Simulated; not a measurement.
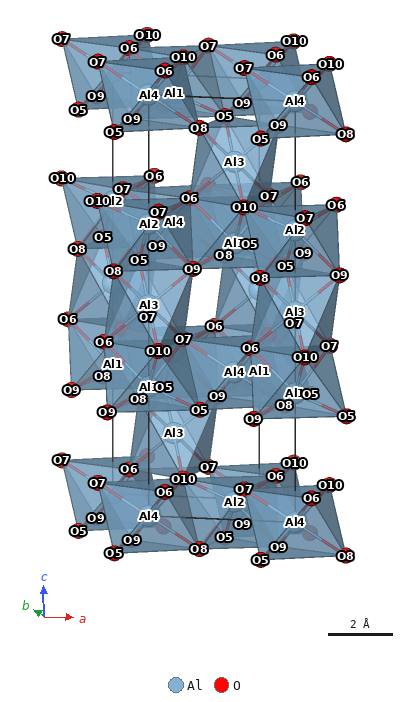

Fig. 1: The structure as given in the input (polyhedral view of the cell 3 times as large as that of the calculation, set on its symmetry axes, seen slightly off an axis; polyhedra are completed across the faces of the cell; atoms are numbered from 1 in the order of the input).

## What a change does: geometry relaxation on Al$_{2}$O$_{3}$

System: Al$_{2}$O$_{3}$ (10 atoms in the cell).
Method of run 1: Kohn-Sham DFT of a periodic cell, PBE, built-in PAW, no spin polarisation.

The structure derives from a Materials Project entry. Text and figures count atoms from 1; the logs count them from 0 in places.

**The input, run 1**
```yaml
crystal:
  lattice:
    - [2.3988000139, 1.3849478338, 4.4627087]
    - [-2.3988000139, 1.3849478338, 4.4627087]
    - [0.0, -2.7698956675, 4.4627087]
  atoms:
    - { symbol: Al, position: [0.69319815, 0.69319815, 0.69319815] }
    - { symbol: Al, position: [0.30680185, 0.30680185, 0.30680185] }
    - { symbol: Al, position: [0.5, 0.5, 0.5] }
    - { symbol: Al, position: [0.0, 0.0, 0.0] }
    - { symbol: O, position: [0.10797252, 0.39603771, 0.72036147] }
    - { symbol: O, position: [0.27963853, 0.89202748, 0.60396229] }
    - { symbol: O, position: [0.60396229, 0.27963853, 0.89202748] }
    - { symbol: O, position: [0.39603771, 0.72036147, 0.10797252] }
    - { symbol: O, position: [0.72036147, 0.10797252, 0.39603771] }
    - { symbol: O, position: [0.89202748, 0.60396229, 0.27963853] }
hamiltonian:
  xc: pbe
  pseudopotentials: { kind: paw }
kpoints:
  mp_grid: { grid: [7, 7, 7] }
scf:
  occupations: { method: fermi_dirac, width: 0.05 }
output:
  forces: true
  stress: true
  eigenvalues: true
relax:
  f_tol: 0.01
  max_steps: 40
  cell: { stress_tol: 0.05 }
```

Launched with:
```bash
dft run input.yaml --threads 4 --pin off --max-ram 11264MiB --backend cpu --events-out ev --progress --plain --runs-dir out
```

Hardware: 4 threads of Arm Neoverse V2, 24 GiB of memory available, shared host.

**Output, shortened to warnings, some set-up lines, iterations and results (run 1)**
```
Basis set: ecut = 420 eV, 1725 PW (Γ), exchange–correlation on 72×72×72 points (8 copies of the dense FFT grid, shifted against one another)
Symmetry: 6 space group operations
k-points: 60 of 343
Initial density: superposition of atomic densities (neutral atoms: chi_scale 0, normalization atom), corrected by the library's trained network
[...]
SCF iter   1: F=—  HF=-5568.889850 eV  |F-HF|=—  |Δ(HF+E_count)|=         —  Δρ=2.19e-3  dr2=2.39e-3  ethr=1.77e-3  ⟨swp⟩=7.4  Hψ=10981  notcnv=0  defer=26
SCF iter   2: F=—  HF=-5568.890706 eV  |F-HF|=—  |Δ(HF+E_count)|=   8.56e-4  Δρ=1.16e-3  dr2=6.65e-4  ethr=4.98e-6  ⟨swp⟩=2.0  Hψ=3953  notcnv=0  defer=128
SCF iter   3: F=—  HF=-5568.891219 eV  |F-HF|=—  |Δ(HF+E_count)|=   5.13e-4  Δρ=2.50e-4  dr2=3.95e-5  ethr=1.38e-6  ⟨swp⟩=2.0  Hψ=2896  notcnv=0  defer=128
SCF iter   4: F=—  HF=-5568.891244 eV  |F-HF|=—  |Δ(HF+E_count)|=   2.51e-5  Δρ=8.21e-5  dr2=4.49e-6  ethr=8.22e-8  ⟨swp⟩=2.0  Hψ=2961  notcnv=0  defer=128
SCF iter   5: F=—  HF=-5568.891246 eV  |F-HF|=—  |Δ(HF+E_count)|=   2.21e-6  Δρ=3.19e-5  dr2=6.65e-7  ethr=9.36e-9  ⟨swp⟩=2.0  Hψ=2901  notcnv=0  defer=128
[... 45 lines ...]
SCF iter   3: F=—  HF=-5568.968540 eV  |F-HF|=—  |Δ(HF+E_count)|=   8.14e-6  Δρ=4.33e-6  dr2=1.10e-8  ethr=1.67e-10  ⟨swp⟩=2.0  Hψ=3088  notcnv=0
SCF iter   4: F=—  HF=-5568.968540 eV  |F-HF|=—  |Δ(HF+E_count)|=   9.33e-9  Δρ=1.91e-6  dr2=1.12e-9  ethr=2.30e-11  ⟨swp⟩=2.0  Hψ=3119  notcnv=0
SCF iter   5: F=-5568.968540 eV  HF=-5568.968540 eV  |F-HF|=5.46e-11  |Δ(HF+E_count)|=   3.03e-8  Δρ=1.72e-7  dr2=1.57e-11  ethr=1.00e-12  ⟨swp⟩=4.8  Hψ=9499  notcnv=0
SCF 8 converged in 5 iterations: F = -5568.968540 eV  dr2 = 1.57e-11
relax step   8: F+E_penalty+E_count = -5568.96854030 eV  Δ(F+E_penalty+E_count) = -1.046e-3 eV  max|allowed force component| = 3.019e-3 eV/Å  Δτ_max = 0.0000 Å  P = +0.028 …
basis re-selected at this cell: Δ(F+E_penalty+E_count) = -1.046e-3 eV, ΔP = +0.009 GPa vs the last step (what re-selecting the basis moved, of the pressure what is left beyond the Pulay correction that the steps carried, after the strain that the cell walked since its last selection, with what the …
SCF converged after 5 iterations
Free energy (F): -5568.968540 eV
Harris-Foulkes:  -5568.968540 eV  (|F-HF|=5.46e-11)
Internal energy: -5568.968540 eV  (E = F + TS)
E sigma→0 (E₀):  -5568.968540 eV
Fermi energy:    9.496500 eV
--- Per-component energies (eV) ---
  E_band       = 18.012225
  E_kinetic    = 1177.470503
  E_local      = -2177.745390  (includes V_loc(G=0)·N_el)
  E_nonlocal   = 323.340738
  E_hartree    = 811.106958
  E_xc         = -612.150111
  E_vxc        = -695.107077  (∫ρ·V_xc dr)
  E_paw        = -2820.643103  (= ΣΔE_a)
  E_vpaw       = -232.175535  (= ΣTr[D̂ρ^β])
  E_aug_tail   = 0.015186  (compensation charges beyond the density's cutoff)
  E_ewald      = -2270.363324
  E_smearing   = -0.000000  (= −TS)
  E_closure    = 0.000000  (closes the sum)
  Σ components = -5568.968540   (vs F -5568.968540, Δ=0.00e0)
--- Forces (eV/Å), atoms counted from 1 ---
  atom   1  Al    -0.00000000    -0.00000000    -0.00117954
  atom   2  Al     0.00000000     0.00000000     0.00117954
  atom   3  Al     0.00000000     0.00000000     0.00000000
  atom   4  Al     0.00000000     0.00000000     0.00000000
  atom   5  O      0.00011734    -0.00019184     0.00301896
  atom   6  O     -0.00010747    -0.00019754    -0.00301896
  atom   7  O      0.00022481     0.00000570    -0.00301896
  atom   8  O     -0.00022481    -0.00000570     0.00301896
  atom   9  O      0.00010747     0.00019754     0.00301896
  atom  10  O     -0.00011734     0.00019184    -0.00301896
  max |Σ_I F_I| component: 3.59e-18 eV/Å
--- Stress (GPa, compression-positive) ---
        0.024398       0.000010      -0.000000
       -0.000010       0.024398       0.000000
       -0.000000       0.000000       0.035413
  P = ⅓ Tr σ = 0.0281 GPa (0.281 kbar)
--- Relaxed structure (6 steps of the walk, 6 accepted, 2 SCFs on fresh bases) ---
  F+E_penalty+E_count = -5568.96854030 eV   max|allowed force component| = 3.019e-3 eV/Å   (the final SCF, on the basis selected at the relaxed cell)
  cell:  # Å, volume = 92.1272 Å³
[...]
```

The input of run 2 differs as follows (lines with − go, lines with + come):
```diff
-  pseudopotentials: { kind: paw }
+  pseudopotentials: { kind: nc, accuracy: standard }
```

How does run 2 compare with run 1?

The total energies belong to different models, so their difference says nothing on which is more stable or more accurate. The gap on the mesh goes from 5.66 to 5.77 eV. The volume per atom goes from 9.21 to 9.17 Å³. The SCF takes 35 iterations over all geometry steps against 39. On the same kind of shared host run 2 took about 3.6 times as long. The two runs start from different initial densities, which also moves the count.

**Output, shortened to warnings, some set-up lines, iterations and results (run 2)**
```
Basis set: ecut = 1142.878222 eV, 7843 PW (Γ), exchange–correlation on 120×120×120 points (8 copies of the dense FFT grid, shifted against one another)
Symmetry: 6 space group operations
k-points: 60 of 343
Initial density: superposition of atomic densities (chi_scale 0.1, normalization cell, long waves kept (reshape's long-wave potential 0.01 eV rms))
[...]
SCF iter   1: F=—  HF=-2972.850207 eV  |F-HF|=—  |Δ(HF+E_count)|=         —  Δρ=1.30e-1  dr2=1.41e1  ethr=3.10e-3  ⟨swp⟩=7.5  Hψ=10895  notcnv=0  defer=17
SCF iter   2: F=—  HF=-2968.723198 eV  |F-HF|=—  |Δ(HF+E_count)|=    4.13e0  Δρ=4.24e-2  dr2=9.81e-1  ethr=3.10e-3  ⟨swp⟩=3.3  Hψ=4908  notcnv=0  defer=217
SCF iter   3: F=—  HF=-2968.626371 eV  |F-HF|=—  |Δ(HF+E_count)|=   9.68e-2  Δρ=2.08e-2  dr2=2.36e-1  ethr=2.04e-3  ⟨swp⟩=2.0  Hψ=2206  notcnv=0  defer=217
SCF iter   4: F=—  HF=-2968.639973 eV  |F-HF|=—  |Δ(HF+E_count)|=   1.36e-2  Δρ=2.18e-3  dr2=2.76e-3  ethr=4.91e-4  ⟨swp⟩=2.6  Hψ=3450  notcnv=0  defer=217
SCF iter   5: F=—  HF=-2968.642600 eV  |F-HF|=—  |Δ(HF+E_count)|=   2.63e-3  Δρ=9.00e-4  dr2=5.52e-4  ethr=5.75e-6  ⟨swp⟩=2.3  Hψ=3591  notcnv=0  defer=217
[... 39 lines ...]
SCF iter   2: F=—  HF=-2968.699066 eV  |F-HF|=—  |Δ(HF+E_count)|=   1.10e-4  Δρ=1.47e-6  dr2=1.77e-9  ethr=9.50e-12  ⟨swp⟩=3.9  Hψ=5412  notcnv=0
SCF iter   3: F=—  HF=-2968.699066 eV  |F-HF|=—  |Δ(HF+E_count)|=   1.23e-9  Δρ=7.07e-7  dr2=5.00e-10  ethr=3.69e-12  ⟨swp⟩=2.9  Hψ=3217  notcnv=0
SCF iter   4: F=-2968.699066 eV  HF=-2968.699066 eV  |F-HF|=1.32e-11  |Δ(HF+E_count)|=  6.13e-10  Δρ=2.31e-7  dr2=3.21e-11  ethr=1.00e-12  ⟨swp⟩=6.2  Hψ=9739  notcnv=0
SCF 7 converged in 4 iterations: F = -2968.699066 eV  dr2 = 3.21e-11
relax step   7: F+E_penalty+E_count = -2968.69906629 eV  Δ(F+E_penalty+E_count) = -4.548e-6 eV  max|allowed force component| = 2.078e-3 eV/Å  Δτ_max = 0.0000 Å  P = +0.001 …
basis re-selected at this cell: Δ(F+E_penalty+E_count) = -4.548e-6 eV, ΔP = +0.000 GPa vs the last step (what re-selecting the basis moved, of the pressure what is left beyond the Pulay correction that the steps carried, after the strain that the cell walked since its last selection, with what the …
SCF converged after 4 iterations
Free energy (F): -2968.699066 eV
Harris-Foulkes:  -2968.699066 eV  (|F-HF|=1.32e-11)
Internal energy: -2968.699066 eV  (E = F + TS)
E sigma→0 (E₀):  -2968.699066 eV
Fermi energy:    9.568749 eV
--- Per-component energies (eV) ---
  E_band       = 19.528491
  E_kinetic    = 1950.505653
  E_local      = -2232.904955  (includes V_loc(G=0)·N_el)
  E_nonlocal   = -397.500557
  E_hartree    = 802.411754
  E_xc         = -818.638866
  E_vxc        = -905.395124  (∫ρ·V_xc dr)
  E_ewald      = -2272.572096
  E_smearing   = -0.000000  (= −TS)
  E_closure    = 0.000000  (closes the sum)
  Σ components = -2968.699066   (vs F -2968.699066, Δ=0.00e0)
--- Forces (eV/Å), atoms counted from 1 ---
  atom   1  Al     0.00000000    -0.00000000    -0.00017413
  atom   2  Al    -0.00000000     0.00000000     0.00017413
  atom   3  Al     0.00000000     0.00000000    -0.00000000
  atom   4  Al     0.00000000     0.00000000     0.00000000
  atom   5  O     -0.00034524    -0.00024258     0.00207797
  atom   6  O     -0.00038270     0.00017770    -0.00207797
  atom   7  O      0.00003746    -0.00042027    -0.00207797
  atom   8  O     -0.00003746     0.00042027     0.00207797
  atom   9  O      0.00038270    -0.00017770     0.00207797
  atom  10  O      0.00034524     0.00024258    -0.00207797
  max |Σ_I F_I| component: 4.66e-18 eV/Å
--- Stress (GPa, compression-positive) ---
       -0.001979       0.000000       0.000000
       -0.000000      -0.001979       0.000000
        0.000000       0.000000       0.006030
  P = ⅓ Tr σ = 0.0007 GPa (0.007 kbar)
--- Relaxed structure (5 steps of the walk, 5 accepted, 2 SCFs on fresh bases) ---
  F+E_penalty+E_count = -2968.69906629 eV   max|allowed force component| = 2.078e-3 eV/Å   (the final SCF, on the basis selected at the relaxed cell)
  cell:  # Å, volume = 91.7293 Å³
    - [2.421128208679667, 1.397839023040673, 4.517332428208593]
    - [-2.421128208679667, 1.397839023040673, 4.517332428208593]
    - [-6.563978153097372e-19, -2.795678046030734, 4.517332428224254]
[...]
```

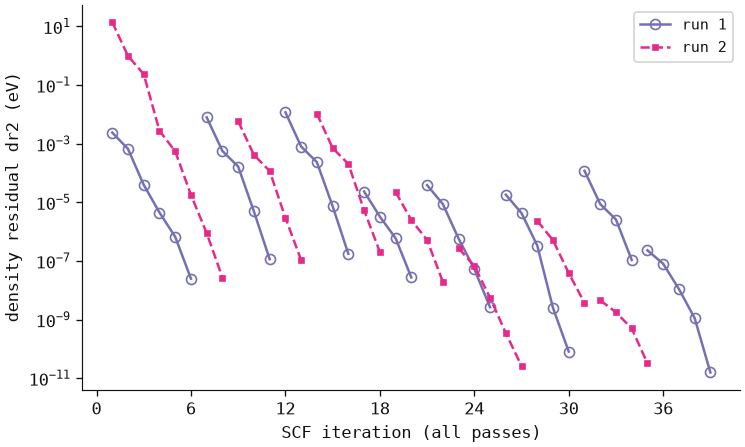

Fig. 2: Convergence of the two runs: density residual dr2 against the SCF iteration. A break in a curve parts two SCF passes. Run 1 takes 39 iterations in all, and run 2 takes 35.

**The two runs side by side**

| quantity | run 1 | run 2 |
| --- | --- | --- |
| outcome | converged | converged |
| free energy per atom (eV) | −556.8969 | −296.8699 |
| gap on the mesh (eV) | 5.66 | 5.77 |
| pressure (GPa) | 0.03 | 0.00 |
| volume per atom (Å³) | 9.21 | 9.17 |
| largest force (eV/Å) | 0.003 | 0.002 |
| SCF iterations | 39 | 35 |
| irreducible k-points | 60 | 60 |
| wall time (shared host) | 22 s | 78 s |
